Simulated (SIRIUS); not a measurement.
## A series of single points on Rh

System: Rh (Fm-3m, 1 atom in the cell).
Method: Kohn-Sham DFT of a periodic cell, PBEsol, dojo-sr-pbesol-0.4.1-standard, no spin polarisation (SIRIUS 7.12.0).

The 7 runs differ only in the geometry, by an even scaling of the cell at fixed fractional positions. The structure derives from an entry of the Crystallography Open Database.

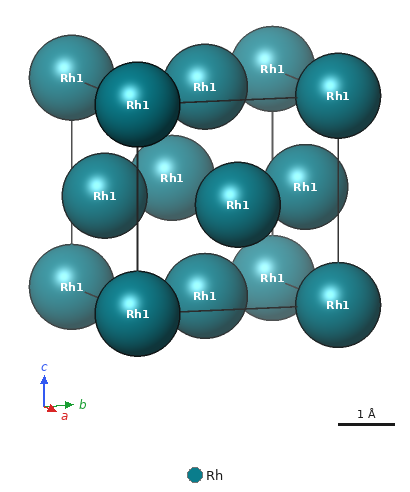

Figure 1. The structure of run 4 (spheres-only view of the cell 4 times as large as that of the calculation, set on its symmetry axes, seen slightly off an axis; atoms are numbered from 1 in the order of the input).

**Input of run 4**
```
{
  "control": {
    "processing_unit": "cpu",
    "verbosity": 2,
    "num_bands_to_print": 16,
    "print_forces": true,
    "print_stress": true
  },
  "parameters": {
    "electronic_structure_method": "pseudopotential",
    "xc_functionals": ["XC_GGA_X_PBE_SOL", "XC_GGA_C_PBE_SOL"],
    "gk_cutoff": 9.4,
    "pw_cutoff": 18.8,
    "ngridk": [12, 12, 12],
    "shiftk": [0, 0, 0],
    "smearing": "fermi_dirac",
    "smearing_width": 0.0018374661,
    "num_bands": 16,
    "num_mag_dims": 0,
    "num_dft_iter": 100,
    "energy_tol": 1e-08,
    "density_tol": 1e-06
  },
  "iterative_solver": {
    "type": "davidson",
    "min_tolerance": 1e-10
  },
  "mixer": {
    "type": "anderson",
    "beta": 0.7,
    "max_history": 8
  },
  "settings": {
    "tol_ne": 1e-10,
    "pseudo_grid_cutoff": 6.5
  },
  "unit_cell": {
    "lattice_vectors": [
      [0.0, 3.586416725621, 3.586416725621],
      [3.586416725621, 0.0, 3.586416725621],
      [3.586416725621, 3.586416725621, 0.0]
    ],
    "atom_coordinate_units": "lattice",
    "atom_types": ["Rh"],
    "atom_files": {
      "Rh": "Rh.json"
    },
    "atoms": {
      "Rh": [
        [0.0, 0.0, 0.0]
      ]
    }
  }
}
```

Command:
```bash
upf_to_json Rh.upf
OMP_NUM_THREADS=1 sirius.scf --input=sirius.json --output=out.json --task=0
```

Run 6 differs from it as follows:
```diff
-      [0.0, 3.586416725621, 3.586416725621],
-      [3.586416725621, 0.0, 3.586416725621],
-      [3.586416725621, 3.586416725621, 0.0]
+      [0.0, 3.633611831505, 3.633611831505],
+      [3.633611831505, 0.0, 3.633611831505],
+      [3.633611831505, 3.633611831505, 0.0]
```

**Results, with one run withheld**

```csv
run,volume per atom (Å³),"free energy per atom, from the lowest run given (meV)",pressure (GPa)
1,12.851,32.71,16.93
2,13.125,10.24,9.31
3,13.398,0.00,2.57
4,13.671,0.59,−3.39
5,13.945,10.74,−8.64
6,14.218,?,?
7,14.492,55.35,−17.37
```

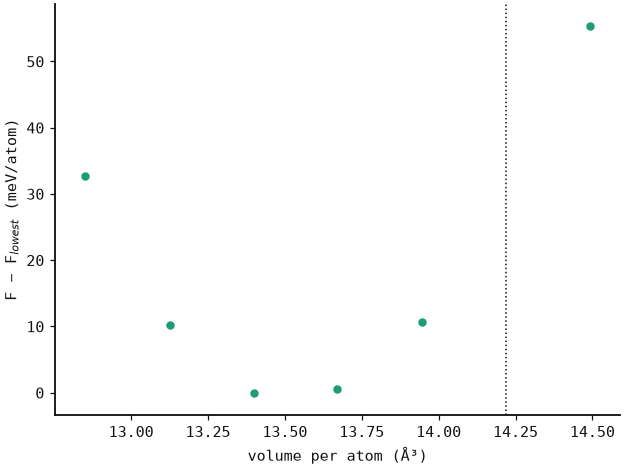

Figure 2. Free energy per atom of the runs given; the dotted line marks run 6.

Fit the runs given and predict run 6.

A cubic polynomial in V^(−2/3) (the Birch–Murnaghan form), fitted to the 6 runs given, misses them by at most 0.02 meV per atom. With x = V^(−2/3) − 0.17583 Å⁻², it reads F = −0.84022 − 710.44 x + 9.0191e+05 x² + 2.8308e+06 x³ (meV per atom). At run 6 it gives 29.27 meV per atom, and the run itself gives 29.32. The slope of the fit gives a pressure −dF/dV of −13.15 GPa there, and the run prints −13.28 GPa. The two needn't agree exactly: the fit is approximate, and the printed stress carries an error of its own. The fit has its minimum at 13.518 Å³ per atom, where V d²F/dV² gives 296 GPa: the bulk modulus at this level, since symmetry fixes the shape and the positions.

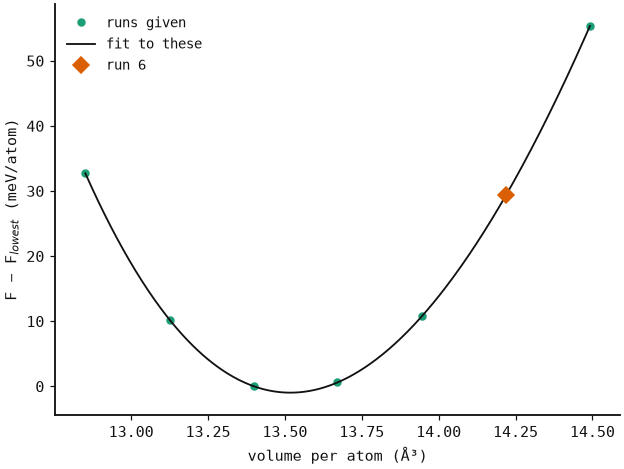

Figure 3. The fit and the withheld run.

**Some lines of the output (run 6)**
```
[...]
[find] Free energy (E-TS)             :    -117.21496789 (Ha),    -234.42993577 (Ry)
[find] Efermi                         :       0.79231415
[find] Total energy                   :    -117.21464256 (Ha),    -234.42928512 (Ry)
[find] Free energy (E-TS)             :    -117.21496795 (Ha),    -234.42993590 (Ry)
[find] Efermi                         :       0.79240546
[find] Total energy                   :    -117.21464266 (Ha),    -234.42928533 (Ry)
[find] Free energy (E-TS)             :    -117.21496797 (Ha),    -234.42993594 (Ry)
[find] Efermi                         :       0.79243833
[find] Efermi                         :       0.79243819
[find] Total energy                   :    -117.21464267 (Ha),    -234.42928534 (Ry)
[find] Efermi                         :       0.79244030
[find] Efermi                         :       0.79243971
[find] Total energy                   :    -117.21464267 (Ha),    -234.42928533 (Ry)
[find] Efermi                         :       0.79243922
```

Cost: 7 timed runs behind this (PBEsol single point) took 17 to 36 s of wall time each (median 35 s), on one thread of AMD EPYC 7R43 (Zen 3). The hosts were shared with other jobs.
